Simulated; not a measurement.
Consider Rb3Bi2.

Space group C2/c; spin-polarised. The cell comes from a database of computed structures, not from a measurement.

Input file:

```
crystal:
  lattice:
    - [4.9002440226, -5.082689285, 0.0]
    - [4.9002440226, 5.082689285, 0.0]
    - [-2.562078551, 0.0, 9.511979219]
  atoms:
    - { symbol: Rb, position: [0.76240704, 0.65938594, 0.48434593] }
    - { symbol: Rb, position: [0.23759296, 0.34061406, 0.51565407] }
    - { symbol: Rb, position: [0.34061406, 0.23759296, 0.01565407] }
    - { symbol: Rb, position: [0.65938594, 0.76240704, 0.98434593] }
    - { symbol: Rb, position: [0.15782154, 0.84217846, 0.25] }
    - { symbol: Rb, position: [0.84217846, 0.15782154, 0.75] }
    - { symbol: Bi, position: [0.88164595, 0.31498891, 0.15714153], spin: 1.0 }
    - { symbol: Bi, position: [0.11835405, 0.68501109, 0.84285847], spin: 1.0 }
    - { symbol: Bi, position: [0.68501109, 0.11835405, 0.34285847], spin: 1.0 }
    - { symbol: Bi, position: [0.31498891, 0.88164595, 0.65714153], spin: 1.0 }
magnetization:
  spin_polarized: true
basis:
  ecutwfc: 420
  fft_grid_basis: typed
kpoints:
  mp_grid: { grid: [6, 6, 4] }
hamiltonian:
  xc: pbe
scf:
  occupations: { method: gaussian, width: 0.05 }
output:
  forces: true
  stress: true
  eigenvalues: true
  bader: true
  write_density: true
  volumetric_format: npy
  populations: true
  elf: true
```

Run with:

```sh
dft run input.yaml --threads 2 --pin off --max-ram 4096MiB --backend cpu --events-out ev --progress --plain --runs-dir out
```

The picture shows the conventional cell (a = 9.80 Å, b = 10.17 Å, c = 9.85 Å, α = 90.00°, β = 105.08°, γ = 90.00°).

The calculation used DFT PBE, scalar-relativistic, plane waves, PAW.

> What will a map of ρ − Σ ρ(atoms) show?

Bi–Bi (2.98 Å): Δρ is +0.04 e/Å³ at the midpoint. Over the whole cell, outside the masked cores, the largest gain, 0.04 e/Å³, lies 1.5 Å from a bismuth nucleus, and the largest loss lies at the edge of the masked core of Bi. The rearranged charge, half the integral of |Δρ|, is about 0.19 e an atom. Bader charges: Rb +0.68 and Bi −1.02 e. Among metals such charges hang on how the charge between the atoms is shared out.

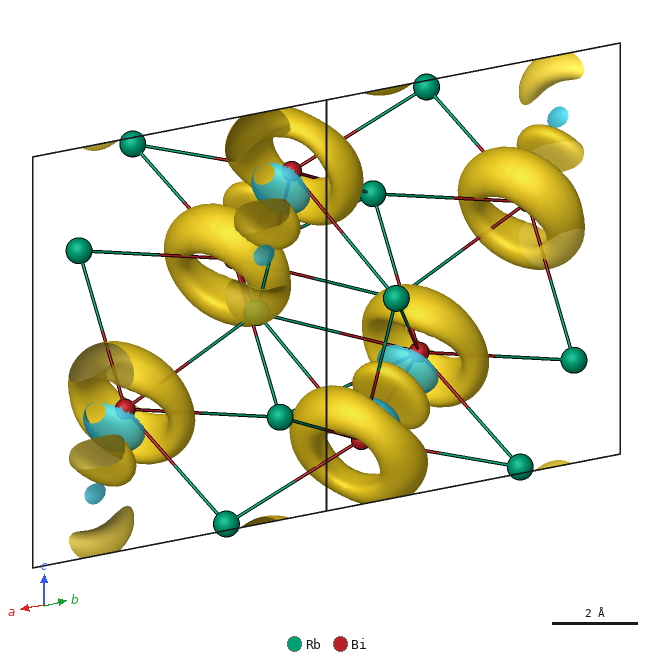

Computed deformation density: yellow surfaces at +0.02 and cyan ones at −0.02 e/Å³, in the conventional cell seen along [110] (the regions close to the nuclei are left out).

Cores are masked to 1.0 Å (Rb) and 0.9 Å (Bi).

In a PAW calculation such maps are meaningful between the atoms, not at the nuclei.

Cost of the run: 6.1 min on 2 threads of Arm Neoverse V1, on a shared host, peak memory 2.1 GiB.
